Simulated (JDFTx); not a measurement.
## Ti: single-point calculation

The run: single-point calculation of Ti (P1, 3 atoms in the cell). Method and program: Kohn-Sham DFT of a periodic cell, PBE, PseudoDojo-SR-PBE-0.5-standard, no spin polarisation (JDFTx 1.7.0 (patched build)).

The structure derives from a Materials Project entry. It belongs to a series of runs on one base structure; here: atoms moved at random by about 0.05 A.

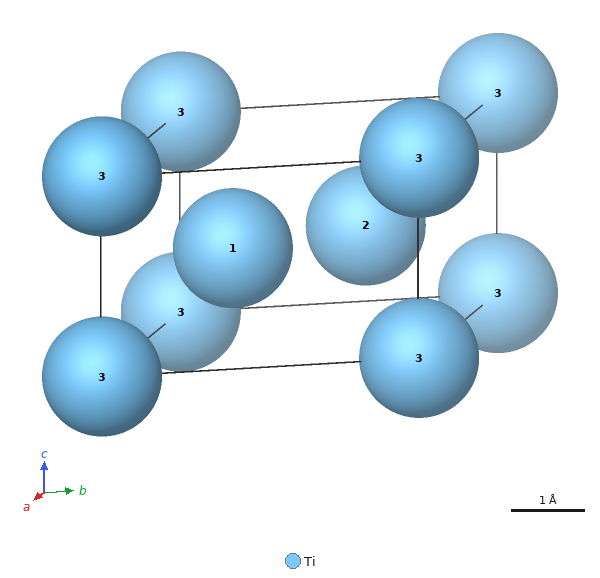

**Figure 1.** The structure (spheres-only view of the cell of the calculation, seen slightly off an axis; atoms are numbered from 1 in the order of the input).

Input
```
lattice \
    8.6310875383    -4.3155437692     0.0000000000 \
    0.0000000000     7.4747410705     0.0000000000 \
    0.0000000000     0.0000000000     5.3408276316
coords-type Lattice
ion Ti     0.6669950000     0.3336940000     0.5043550000 1
ion Ti     0.3397980000     0.6712840000     0.4801160000 1
ion Ti     0.0062610000     0.0053370000     0.0032540000 1

ion-species pseudo/Ti.upf
elec-cutoff 42 336
elec-ex-corr gga-PBE
kpoint-folding 7 7 9
elec-smearing Fermi 0.0018374661
elec-n-bands 25
electronic-SCF nIterations 100 energyDiffThreshold 1e-09
electronic-minimize nIterations 30 energyDiffThreshold 1e-7
converge-empty-states yes
forces-output-coords Cartesian

dump-name run.$VAR
dump End Ecomponents EigStats BandEigs Kpoints Forces Stress
```

Hardware: 1 thread of Arm Neoverse V2, 24 GiB of memory available, shared host.

Run as:
```bash
jdftx -c 1 -i Ti.in -o Ti.out
```

Output
```
*************** JDFTx 1.7.0 (patched build) ***************

Input parsed successfully to the following command list (including defaults):
[... the input with its defaults ...]

---------- Setting up symmetries ----------

Found 24 point-group symmetries of the bravais lattice
Found 1 space-group symmetries with basis
Applied RMS atom displacement 0 bohrs to make symmetries exact.

---------- Initializing the Grid ----------
R =
[      8.63109     -4.31554            0  ]
[            0      7.47474            0  ]
[            0            0      5.34083  ]
unit cell volume = 344.564
G =
[   0.727971   0.420295         -0  ]
[          0   0.840589          0  ]
[          0         -0    1.17644  ]
Minimum fftbox size, Smin = [  72  72  48  ]
Chosen fftbox size, S = [  72  72  48  ]

---------- Initializing tighter grid for wavefunction operations ----------
R =
[      8.63109     -4.31554            0  ]
[            0      7.47474            0  ]
[            0            0      5.34083  ]
unit cell volume = 344.564
G =
[   0.727971   0.420295         -0  ]
[          0   0.840589          0  ]
[          0         -0    1.17644  ]
Minimum fftbox size, Smin = [  52  52  32  ]
Chosen fftbox size, S = [  54  54  32  ]

---------- Exchange Correlation functional ----------
Initalized PBE GGA exchange.
Initalized PBE GGA correlation.

---------- Setting up pseudopotentials ----------
Width of ionic core gaussian charges (only for fluid interactions / plotting) set to 0

Reading pseudopotential file 'pseudo/Ti.upf':
  'Ti' pseudopotential, 'PBE' functional
  Generated using ONCVPSP code by D. R. Hamann
  12 valence electrons, 4 orbitals, 6 projectors, 1001 radial grid points, with lMax = 2
    3S    l: 0   occupation:  2.0   eigenvalue: -2.301740
    3P    l: 1   occupation:  6.0   eigenvalue: -1.428110
    3D    l: 2   occupation:  2.0   eigenvalue: -0.156511
    4S    l: 0   occupation:  2.0   eigenvalue: -0.164159
  Core radius for overlap checks: 1.61 bohrs.

Initialized 1 species with 3 total atoms.

Folded 1 k-points by 7x7x9 to 441 k-points.

---------- Setting up k-points, bands, fillings ----------
Adding inversion symmetry to k-mesh for non-inversion-symmetric unit cell.
Reduced to 221 k-points under symmetry.
Computing the number of bands and number of electrons
Calculating initial fillings.
nElectrons:  36.000000   nBands: 25   nStates: 221

----- Setting up reduced wavefunction bases (one per k-point) -----
average nbasis = 4479.340 , ideal nbasis = 4479.589

---------- Setting up ewald sum ----------
Optimum gaussian width for ewald sums = 2.328877 bohr.
Real space sum over 1053 unit cells with max indices [  4  4  6  ]
Reciprocal space sum over 2475 terms with max indices [  7  7  5  ]

---------- Allocating electronic variables ----------
Initializing wave functions:  linear combination of atomic orbitals
Ti pseudo-atom occupations:   s ( 2 2 )  p ( 6 )  d ( 2 )
	FillingsUpdate:  mu: +0.503916329  nElectrons: 36.000000
LCAOMinimize: Iter:   0  F: -174.7000701896156158  |grad|_K:  2.977e-03  alpha:  1.000e+00
	FillingsUpdate:  mu: +0.553098473  nElectrons: 36.000000
LCAOMinimize: Iter:   1  F: -174.7442805361284570  |grad|_K:  1.955e-03  alpha:  9.560e-02  linmin:  2.863e-01  cgtest: -8.541e-01
LCAOMinimize: 	Bad step direction: g.d > 0.
[... 18 lines of inner loops ...]
LCAOMinimize: 	Predicted alpha/alphaT>3.000000, increasing alphaT to 2.201620e-01.
	FillingsUpdate:  mu: +0.563250667  nElectrons: 36.000000
LCAOMinimize: Iter:   8  F: -174.7706381106671358  |grad|_K:  1.391e-06  alpha:  5.218e-01  linmin: -4.908e-05  cgtest:  1.090e-03
LCAOMinimize: Converged (|Delta F|<1.000000e-06 for 2 iters).

-------- Electronic minimization -----------
Will mix electronic density at each iteration.
	FillingsUpdate:  mu: +0.563250674  nElectrons: 36.000000
	FillingsUpdate:  mu: +0.541325202  nElectrons: 36.000000
SCF: Cycle:  0   F: -174.871736580761336   dF: -1.011e-01   |Residual|: 2.597e-01   |deigs|: 1.398e-02
	FillingsUpdate:  mu: +0.511173143  nElectrons: 36.000000
SCF: Cycle:  1   F: -174.909299700725200   dF: -3.756e-02   |Residual|: 1.116e-01   |deigs|: 4.931e-02
	FillingsUpdate:  mu: +0.497520023  nElectrons: 36.000000
SCF: Cycle:  2   F: -174.707239384217246   dF: +2.021e-01   |Residual|: 2.322e-01   |deigs|: 2.446e-02
	FillingsUpdate:  mu: +0.498043994  nElectrons: 36.000000
SCF: Cycle:  3   F: -174.938188637077303   dF: -2.309e-01   |Residual|: 4.081e-02   |deigs|: 1.496e-02
	FillingsUpdate:  mu: +0.503812484  nElectrons: 36.000000
SCF: Cycle:  4   F: -174.939071081189866   dF: -8.824e-04   |Residual|: 2.962e-02   |deigs|: 1.038e-02
	FillingsUpdate:  mu: +0.502586433  nElectrons: 36.000000
SCF: Cycle:  5   F: -174.940048139515909   dF: -9.771e-04   |Residual|: 2.222e-02   |deigs|: 2.003e-03
	FillingsUpdate:  mu: +0.500002581  nElectrons: 36.000000
SCF: Cycle:  6   F: -174.940991438715713   dF: -9.433e-04   |Residual|: 2.324e-03   |deigs|: 4.390e-03
	FillingsUpdate:  mu: +0.500295667  nElectrons: 36.000000
SCF: Cycle:  7   F: -174.941004186381235   dF: -1.275e-05   |Residual|: 2.057e-03   |deigs|: 4.788e-04
	FillingsUpdate:  mu: +0.500123424  nElectrons: 36.000000
SCF: Cycle:  8   F: -174.941017298018636   dF: -1.311e-05   |Residual|: 8.860e-04   |deigs|: 2.859e-04
	FillingsUpdate:  mu: +0.500002255  nElectrons: 36.000000
SCF: Cycle:  9   F: -174.941025827797489   dF: -8.530e-06   |Residual|: 3.413e-04   |deigs|: 2.019e-04
	FillingsUpdate:  mu: +0.500043841  nElectrons: 36.000000
SCF: Cycle: 10   F: -174.941031159652738   dF: -5.332e-06   |Residual|: 2.895e-04   |deigs|: 7.419e-05
	FillingsUpdate:  mu: +0.500068671  nElectrons: 36.000000
SCF: Cycle: 11   F: -174.941035313553954   dF: -4.154e-06   |Residual|: 2.842e-04   |deigs|: 4.536e-05
	FillingsUpdate:  mu: +0.500092203  nElectrons: 36.000000
SCF: Cycle: 12   F: -174.941038791475592   dF: -3.478e-06   |Residual|: 2.224e-04   |deigs|: 4.091e-05
	FillingsUpdate:  mu: +0.500010327  nElectrons: 36.000000
SCF: Cycle: 13   F: -174.941037674396142   dF: +1.117e-06   |Residual|: 1.261e-03   |deigs|: 1.401e-04
	FillingsUpdate:  mu: +0.500104548  nElectrons: 36.000000
SCF: Cycle: 14   F: -174.941044710847024   dF: -7.036e-06   |Residual|: 4.722e-04   |deigs|: 1.658e-04
	FillingsUpdate:  mu: +0.500119030  nElectrons: 36.000000
SCF: Cycle: 15   F: -174.941046813886146   dF: -2.103e-06   |Residual|: 3.533e-04   |deigs|: 2.684e-05
	FillingsUpdate:  mu: +0.500114441  nElectrons: 36.000000
SCF: Cycle: 16   F: -174.941048066022688   dF: -1.252e-06   |Residual|: 4.521e-04   |deigs|: 7.914e-06
	FillingsUpdate:  mu: +0.500116907  nElectrons: 36.000000
SCF: Cycle: 17   F: -174.941049178048218   dF: -1.112e-06   |Residual|: 5.265e-04   |deigs|: 5.830e-06
	FillingsUpdate:  mu: +0.500114989  nElectrons: 36.000000
SCF: Cycle: 18   F: -174.941049996403819   dF: -8.184e-07   |Residual|: 6.106e-04   |deigs|: 3.651e-06
	FillingsUpdate:  mu: +0.500120858  nElectrons: 36.000000
SCF: Cycle: 19   F: -174.941050772432760   dF: -7.760e-07   |Residual|: 6.675e-04   |deigs|: 1.074e-05
	FillingsUpdate:  mu: +0.500131163  nElectrons: 36.000000
SCF: Cycle: 20   F: -174.941051810289537   dF: -1.038e-06   |Residual|: 6.311e-04   |deigs|: 1.885e-05
	FillingsUpdate:  mu: +0.500132200  nElectrons: 36.000000
SCF: Cycle: 21   F: -174.941052168363029   dF: -3.581e-07   |Residual|: 6.878e-04   |deigs|: 2.379e-06
	FillingsUpdate:  mu: +0.500133216  nElectrons: 36.000000
SCF: Cycle: 22   F: -174.941052596370923   dF: -4.280e-07   |Residual|: 7.785e-04   |deigs|: 3.057e-06
	FillingsUpdate:  mu: +0.500141269  nElectrons: 36.000000
SCF: Cycle: 23   F: -174.941053194605047   dF: -5.982e-07   |Residual|: 7.980e-04   |deigs|: 1.431e-05
	FillingsUpdate:  mu: +0.500128861  nElectrons: 36.000000
SCF: Cycle: 24   F: -174.941051815442819   dF: +1.379e-06   |Residual|: 1.038e-03   |deigs|: 2.351e-05
	FillingsUpdate:  mu: +0.500130129  nElectrons: 36.000000
SCF: Cycle: 25   F: -174.941052387941340   dF: -5.725e-07   |Residual|: 1.004e-03   |deigs|: 5.213e-06
	FillingsUpdate:  mu: +0.500128959  nElectrons: 36.000000
SCF: Cycle: 26   F: -174.941052958451820   dF: -5.705e-07   |Residual|: 9.616e-04   |deigs|: 5.398e-06
	FillingsUpdate:  mu: +0.500138697  nElectrons: 36.000000
SCF: Cycle: 27   F: -174.941053997397375   dF: -1.039e-06   |Residual|: 8.417e-04   |deigs|: 1.862e-05
	FillingsUpdate:  mu: +0.500142352  nElectrons: 36.000000
SCF: Cycle: 28   F: -174.941054572974906   dF: -5.756e-07   |Residual|: 7.821e-04   |deigs|: 7.918e-06
	FillingsUpdate:  mu: +0.500140162  nElectrons: 36.000000
SCF: Cycle: 29   F: -174.941054484005036   dF: +8.897e-08   |Residual|: 8.187e-04   |deigs|: 3.692e-06
	FillingsUpdate:  mu: +0.500138926  nElectrons: 36.000000
SCF: Cycle: 30   F: -174.941054946717941   dF: -4.627e-07   |Residual|: 7.820e-04   |deigs|: 5.806e-06
	FillingsUpdate:  mu: +0.500141326  nElectrons: 36.000000
SCF: Cycle: 31   F: -174.941055363148081   dF: -4.164e-07   |Residual|: 7.324e-04   |deigs|: 5.950e-06
	FillingsUpdate:  mu: +0.500145585  nElectrons: 36.000000
SCF: Cycle: 32   F: -174.941054809365397   dF: +5.538e-07   |Residual|: 8.469e-04   |deigs|: 8.890e-06
	FillingsUpdate:  mu: +0.500136102  nElectrons: 36.000000
SCF: Cycle: 33   F: -174.941057552387605   dF: -2.743e-06   |Residual|: 7.457e-05   |deigs|: 5.519e-05
	FillingsUpdate:  mu: +0.500137021  nElectrons: 36.000000
SCF: Cycle: 34   F: -174.941057501846018   dF: +5.054e-08   |Residual|: 2.095e-04   |deigs|: 1.404e-05
	FillingsUpdate:  mu: +0.500133212  nElectrons: 36.000000
SCF: Cycle: 35   F: -174.941057741809175   dF: -2.400e-07   |Residual|: 3.274e-05   |deigs|: 1.446e-05
	FillingsUpdate:  mu: +0.500132599  nElectrons: 36.000000
SCF: Cycle: 36   F: -174.941057760730274   dF: -1.892e-08   |Residual|: 7.728e-05   |deigs|: 5.294e-06
	FillingsUpdate:  mu: +0.500135176  nElectrons: 36.000000
SCF: Cycle: 37   F: -174.941057815859267   dF: -5.513e-08   |Residual|: 9.941e-05   |deigs|: 1.025e-05
	FillingsUpdate:  mu: +0.500135094  nElectrons: 36.000000
SCF: Cycle: 38   F: -174.941057880050323   dF: -6.419e-08   |Residual|: 7.100e-05   |deigs|: 2.401e-06
	FillingsUpdate:  mu: +0.500134164  nElectrons: 36.000000
SCF: Cycle: 39   F: -174.941057925022051   dF: -4.497e-08   |Residual|: 3.055e-05   |deigs|: 3.152e-06
	FillingsUpdate:  mu: +0.500133555  nElectrons: 36.000000
SCF: Cycle: 40   F: -174.941057950754981   dF: -2.573e-08   |Residual|: 3.460e-06   |deigs|: 2.333e-06
	FillingsUpdate:  mu: +0.500133628  nElectrons: 36.000000
SCF: Cycle: 41   F: -174.941057968589348   dF: -1.783e-08   |Residual|: 2.786e-06   |deigs|: 4.875e-07
	FillingsUpdate:  mu: +0.500133613  nElectrons: 36.000000
SCF: Cycle: 42   F: -174.941057982635641   dF: -1.405e-08   |Residual|: 3.820e-06   |deigs|: 4.436e-07
	FillingsUpdate:  mu: +0.500133726  nElectrons: 36.000000
SCF: Cycle: 43   F: -174.941057993658717   dF: -1.102e-08   |Residual|: 9.628e-06   |deigs|: 4.597e-07
	FillingsUpdate:  mu: +0.500133643  nElectrons: 36.000000
SCF: Cycle: 44   F: -174.941058001983180   dF: -8.324e-09   |Residual|: 9.647e-06   |deigs|: 4.772e-07
	FillingsUpdate:  mu: +0.500133524  nElectrons: 36.000000
SCF: Cycle: 45   F: -174.941058008313604   dF: -6.330e-09   |Residual|: 8.270e-06   |deigs|: 6.564e-07
	FillingsUpdate:  mu: +0.500133491  nElectrons: 36.000000
SCF: Cycle: 46   F: -174.941058013215866   dF: -4.902e-09   |Residual|: 9.149e-06   |deigs|: 5.677e-07
	FillingsUpdate:  mu: +0.500133422  nElectrons: 36.000000
SCF: Cycle: 47   F: -174.941058017142751   dF: -3.927e-09   |Residual|: 8.076e-06   |deigs|: 6.028e-07
	FillingsUpdate:  mu: +0.500133338  nElectrons: 36.000000
SCF: Cycle: 48   F: -174.941058020111370   dF: -2.969e-09   |Residual|: 6.330e-06   |deigs|: 5.561e-07
	FillingsUpdate:  mu: +0.500133335  nElectrons: 36.000000
SCF: Cycle: 49   F: -174.941058022414978   dF: -2.304e-09   |Residual|: 7.427e-06   |deigs|: 4.954e-07
	FillingsUpdate:  mu: +0.500133349  nElectrons: 36.000000
SCF: Cycle: 50   F: -174.941058024192358   dF: -1.777e-09   |Residual|: 9.899e-06   |deigs|: 5.640e-07
	FillingsUpdate:  mu: +0.500133399  nElectrons: 36.000000
SCF: Cycle: 51   F: -174.941058025494499   dF: -1.302e-09   |Residual|: 1.229e-05   |deigs|: 6.057e-07
	FillingsUpdate:  mu: +0.500133420  nElectrons: 36.000000
SCF: Cycle: 52   F: -174.941058026561848   dF: -1.067e-09   |Residual|: 1.345e-05   |deigs|: 5.728e-07
	FillingsUpdate:  mu: +0.500133394  nElectrons: 36.000000
SCF: Cycle: 53   F: -174.941058027501157   dF: -9.393e-10   |Residual|: 1.218e-05   |deigs|: 5.713e-07
	FillingsUpdate:  mu: +0.500133351  nElectrons: 36.000000
SCF: Cycle: 54   F: -174.941058028274995   dF: -7.738e-10   |Residual|: 1.000e-05   |deigs|: 5.197e-07
SCF: Converged (|Delta E|<1.000000e-09 for 2 iters).

Setting wave functions to eigenvectors of Hamiltonian
Converging empty states (this may take a while): |deigs|: 5.294e-06

# Stress tensor in Cartesian coordinates [Eh/a0^3]:
[ -3.33344e-05 -7.14376e-07  1.45435e-08  ]
[ -7.14376e-07 -3.27071e-05 -2.80646e-07  ]
[  1.45435e-08 -2.80646e-07 -3.04557e-05  ]

# Ionic positions in lattice coordinates:
ion Ti   0.666995000000000   0.333694000000000   0.504355000000000 1
ion Ti   0.339798000000000   0.671284000000000   0.480116000000000 1
ion Ti   0.006261000000000   0.005337000000000   0.003254000000000 1

# Forces in Cartesian coordinates:
force Ti   0.001325639096837   0.001390260692542  -0.000409140717693 1
force Ti  -0.000928967066787  -0.000785146980876   0.003845534747392 1
force Ti  -0.000396585582658  -0.000603047109768  -0.003440039050321 1

# Energy components:
   Eewald =     -128.1068992789480774
       EH =       36.0745358631372781
     Eloc =     -132.1267195419945040
      Enl =        1.7205184538680978
      Exc =      -26.2032447743642720
 Exc_core =        3.1253956912653043
       KE =       70.5761698906161428
-------------------------------------
     Etot =     -174.9402436964200263
       TS =        0.0008143318549710
-------------------------------------
        F =     -174.9410580282749947

IonicMinimize: Iter:   0  F: -174.941058028274995  |grad|_K:  1.900e-03
IonicMinimize: None of the convergence criteria satisfied after 0 iterations.

#--- Lowdin population analysis ---
# oxidation-state Ti +0.072 +0.072 +0.252

Dumping 'run.eigStats' ...
	eMin: -1.588485 at state 0 ( [ +0.000000 +0.000000 +0.000000 ] spin 0 )
	HOMO: +0.499839 at state 159 ( [ +0.428571 +0.000000 +0.111111 ] spin 0 )
	mu  : +0.500133
	LUMO: +0.500211 at state 170 ( [ +0.428571 +0.142857 +0.333333 ] spin 0 )
	eMax: +0.630107 at state 4 ( [ +0.000000 +0.000000 +0.444444 ] spin 0 )
	HOMO-LUMO gap: +0.000372
	Optical gap  : +0.005699 at state 166 ( [ +0.428571 +0.000000 -0.111111 ] spin 0 )
Done!
```

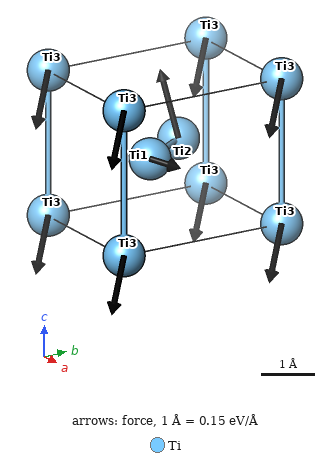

**Figure 2.** Forces on the atoms as black arrows (ball-and-stick view of the cell of the calculation, seen slightly off an axis; atoms are numbered from 1 in the order of the input). The largest act on Ti2 (0.21 eV/Å); Ti3 (0.18 eV/Å); Ti1 (0.10 eV/Å). The geometry is not a stationary point of this energy.

Results in brief

| quantity | value |
| --- | --- |
| outcome | converged |
| space group (tolerance 0.01 Å) | P1 (1) |
| electrons treated | 36 |
| free energy | −4760.3887 eV |
| Fermi energy | 13.609 eV |
| gap on the k-point mesh | none (metallic) |
| pressure | 0.95 GPa |
| largest force (length of the vector) | 0.207 eV/Å |
| wall time | 42 min |
| peak memory | 1.3 GiB |
